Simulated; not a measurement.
## Electronic structure of In23SnP24 (cell with a defect) in real space

Input file:

```
crystal:
  lattice:
    - [-8.4125513181, 0.0, -6.9050500627]
    - [4.2062756591, 7.2854831521, -6.9050500627]
    - [4.2062756591, -7.2854831521, -6.9050500627]
  atoms:
    - { symbol: Sn, position: [0.4999438536, 0.3332771869, 0.6666105203], spin: 0.2 }
    - { symbol: In, position: [0.1666105203, 0.9999438536, 0.3332771869] }
    - { symbol: In, position: [0.3332771869, 0.1666105203, 0.9999438536] }
    - { symbol: In, position: [0.8332771869, 0.1666105203, 0.4999438536] }
    - { symbol: In, position: [0.3332771869, 0.6666105203, 0.4999438536] }
    - { symbol: In, position: [0.9999438536, 0.3332771869, 0.1666105203] }
    - { symbol: In, position: [0.6666105203, 0.9999438536, 0.8332771869] }
    - { symbol: In, position: [0.4999438536, 0.8332771869, 0.1666105203] }
    - { symbol: In, position: [0.1666105203, 0.4999438536, 0.8332771869] }
    - { symbol: In, position: [0.9999438536, 0.8332771869, 0.6666105203] }
    - { symbol: In, position: [0.6666105203, 0.4999438536, 0.3332771869] }
    - { symbol: In, position: [0.8332771869, 0.6666105203, 0.9999438536] }
    - { symbol: In, position: [0.8332771869, 0.4999438536, 0.6666105203] }
    - { symbol: In, position: [0.4999438536, 0.1666105203, 0.3332771869] }
    - { symbol: In, position: [0.6666105203, 0.3332771869, 0.9999438536] }
    - { symbol: In, position: [0.1666105203, 0.3332771869, 0.4999438536] }
    - { symbol: In, position: [0.6666105203, 0.8332771869, 0.4999438536] }
    - { symbol: In, position: [0.3332771869, 0.4999438536, 0.1666105203] }
    - { symbol: In, position: [0.9999438536, 0.1666105203, 0.8332771869] }
    - { symbol: In, position: [0.8332771869, 0.9999438536, 0.1666105203] }
    - { symbol: In, position: [0.4999438536, 0.6666105203, 0.8332771869] }
    - { symbol: In, position: [0.3332771869, 0.9999438536, 0.6666105203] }
    - { symbol: In, position: [0.9999438536, 0.6666105203, 0.3332771869] }
    - { symbol: In, position: [0.1666105203, 0.8332771869, 0.9999438536] }
    - { symbol: P, position: [0.3750558131, 0.2083891464, 0.5417224797], spin: 0.2 }
    - { symbol: P, position: [0.0417224797, 0.8750558131, 0.2083891464] }
    - { symbol: P, position: [0.2083891464, 0.0417224797, 0.8750558131] }
    - { symbol: P, position: [0.7083891464, 0.0417224797, 0.3750558131] }
    - { symbol: P, position: [0.2083891464, 0.5417224797, 0.3750558131] }
    - { symbol: P, position: [0.8750558131, 0.2083891464, 0.0417224797] }
    - { symbol: P, position: [0.5417224797, 0.8750558131, 0.7083891464] }
    - { symbol: P, position: [0.3750558131, 0.7083891464, 0.0417224797] }
    - { symbol: P, position: [0.0417224797, 0.3750558131, 0.7083891464] }
    - { symbol: P, position: [0.8750558131, 0.7083891464, 0.5417224797] }
    - { symbol: P, position: [0.5417224797, 0.3750558131, 0.2083891464] }
    - { symbol: P, position: [0.7083891464, 0.5417224797, 0.8750558131] }
    - { symbol: P, position: [0.7083891464, 0.3750558131, 0.5417224797], spin: 0.2 }
    - { symbol: P, position: [0.3750558131, 0.0417224797, 0.2083891464] }
    - { symbol: P, position: [0.5417224797, 0.2083891464, 0.8750558131], spin: 0.2 }
    - { symbol: P, position: [0.0417224797, 0.2083891464, 0.3750558131] }
    - { symbol: P, position: [0.5417224797, 0.7083891464, 0.3750558131] }
    - { symbol: P, position: [0.2083891464, 0.3750558131, 0.0417224797] }
    - { symbol: P, position: [0.8750558131, 0.0417224797, 0.7083891464] }
    - { symbol: P, position: [0.7083891464, 0.8750558131, 0.0417224797] }
    - { symbol: P, position: [0.3750558131, 0.5417224797, 0.7083891464], spin: 0.2 }
    - { symbol: P, position: [0.2083891464, 0.8750558131, 0.5417224797] }
    - { symbol: P, position: [0.8750558131, 0.5417224797, 0.2083891464] }
    - { symbol: P, position: [0.0417224797, 0.7083891464, 0.8750558131] }
  host:
    lattice:
      - [4.2062756591, 0.0, 0.0]
      - [-2.1031378295, 3.6427415761, 0.0]
      - [0.0, 0.0, 6.9050500627]
    atoms:
      - { symbol: In, position: [0.6666666667, 0.3333333333, 0.5001684392] }
      - { symbol: In, position: [0.3333333333, 0.6666666667, 0.0001684392] }
      - { symbol: P, position: [0.6666666667, 0.3333333333, 0.8748325608] }
      - { symbol: P, position: [0.3333333333, 0.6666666667, 0.3748325608] }
basis:
  ecutwfc: 420
  xc_grid: 2
kpoints:
  mp_grid: { grid: [2, 2, 2], shift: [0.5, 0.5, 0.5] }
hamiltonian:
  xc: pbe
scf:
  occupations: { method: gaussian, width: 0.01 }
output:
  forces: true
  stress: false
  eigenvalues: true
  populations: true
  charged_corrections:
    defect_position: [0.49994385, 0.33327719, 0.66661052]
    epsilon: [[13.8952, 0.0, 0.0], [0.0, 13.8952, 0.0], [0.0, 0.0, 14.9082]]
  write_density: true
  write_potential: true
  elf: true
  volumetric_format: npy
magnetization:
  spin_polarized: true
relax:
  adjacent_minimum: "off"
  f_tol: 0.025
  max_steps: 45
```

Command:

```sh
dft run input.yaml --threads 4 --pin off --max-ram 6144MiB --backend cpu --events-out ev --progress --plain --runs-dir out
```

The fields are those of the relaxed geometry.

Spin-polarised.

Method: DFT PBE, scalar-relativistic, plane waves, PAW.

In a PAW calculation such maps are meaningful between the atoms, not at the nuclei.

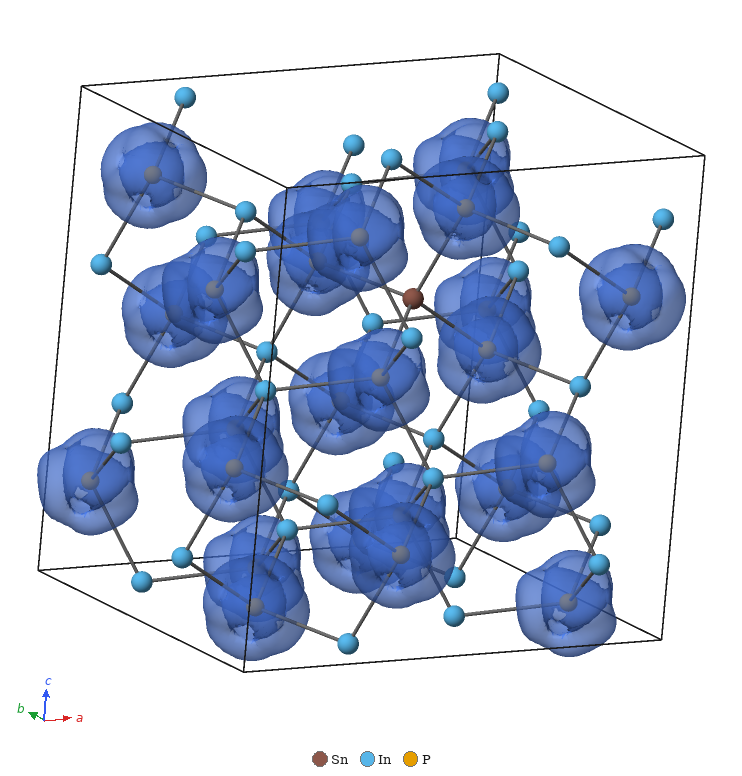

Figure 1. Isosurface of the ELF at 0.75 (blue), seen at an oblique angle. Core shells and regions of very low density are left out. Sticks mark near contacts.

Where are the electrons localised?

At this value the surface marks out 24 regions wrapped around P (the valence shell of each), counted in one cell of 48 atoms. Any copies at cell faces, edges or corners count once. Along the contacts the grid gives the following. In–P (2.57 Å): the ELF peaks at about 0.90 in the valence shell of P, 0.8 Å from its nucleus, and is about 0.55 at the midpoint. Sn–P (2.62 Å): the ELF peaks at about 0.90 in the valence shell of P, 0.9 Å from its nucleus, and is about 0.65 at the midpoint.

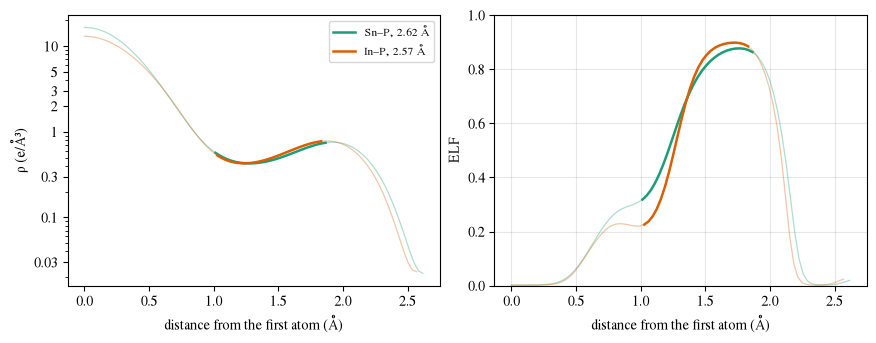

Figure 2. Valence charge density (pseudo) and ELF along straight lines between neighbouring atoms. Thin, pale parts lie inside the atomic spheres.

Compare the contacts.

Sn–P (2.62 Å): ρ at the midpoint is about 0.43 e/Å³; the ELF peaks at about 0.90 in the valence shell of P, 0.9 Å from its nucleus, and is about 0.65 at the midpoint.
In–P (2.57 Å): ρ at the midpoint is about 0.43 e/Å³; the ELF peaks at about 0.90 in the valence shell of P, 0.8 Å from its nucleus, and is about 0.55 at the midpoint.

Metal or insulator at this level of theory?

It has no gap at the Fermi level in this calculation.

Time and hardware: a run of the PBE relaxation behind this (48 atoms in its input) took 6.6 min of wall time on 4 threads of Arm Neoverse V1, with a peak memory of 4.5 GiB. The machine was shared with other jobs. The program was a development build.
